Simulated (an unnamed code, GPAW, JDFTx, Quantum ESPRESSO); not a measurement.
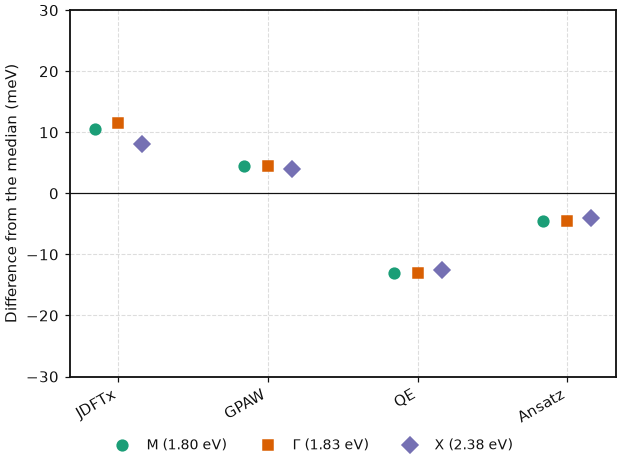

Lowest conduction level at each named k point, counted from the valence-band top at Γ, for TiO$_{2}$, space group P1 (No. 1), 6 atoms in the cell, atoms moved at random, drawn with an rms of 0.05 Å; a = 4.60 Å, b = 4.60 Å, c = 2.96 Å, α = 90.00°, β = 90.00°, γ = 90.00°. Four programs ran PBE (no spin polarisation, no spin-orbit coupling) on the same cell and 6×6×9 k mesh. The plot shows each result less the median of the plane-wave runs, which the legend gives. In reduced coordinates of the cell that was run, M is (0.5, 0.5, 0) and X is (0, 0.5, 0). The cell is at 4 GPa in the unnamed code.

What spread should one expect between these programs?

Answer. The plane-wave programs (unnamed code, GPAW, JDFTx and Quantum ESPRESSO) agree within 25 meV at these points.

| program | kind | valence electrons | M (eV) | Γ (eV) | X (eV) |
| --- | --- | --- | --- | --- | --- |
| JDFTx | plane waves | 48 | 1.810 | 1.839 | 2.390 |
| GPAW | plane waves | 48 | 1.804 | 1.832 | 2.386 |
| Quantum ESPRESSO | plane waves | 48 | 1.787 | 1.815 | 2.370 |
| unnamed code | plane waves | 48 | 1.795 | 1.823 | 2.378 |

Settings. PseudoDojo-SR-PBE-0.5-standard, 1143 eV cutoff, Fermi-Dirac smearing of 0.05 eV (JDFTx 1.7.0 (patched build)). GPAW PAW data sets (gpaw-data 1.2.1), 800 eV cutoff, Fermi-Dirac smearing of 0.05 eV (GPAW 26.7.0). SSSP 1.3 efficiency PBE, 748 eV cutoff, Fermi-Dirac smearing of 0.05 eV (Quantum ESPRESSO). Unnamed-code PAW, 420 eV cutoff, Fermi-Dirac smearing of 0.05 eV (unnamed code).

LDA, GGA and most meta-GGA functionals understate gaps. The cell is a database's computed one.

Wall-clock times with 6 atoms in the input: PBE single point in the unnamed code, 15 s on 2 threads. The hosts were shared with other jobs. The unnamed code was a development build. The version of Quantum ESPRESSO was 7.5.
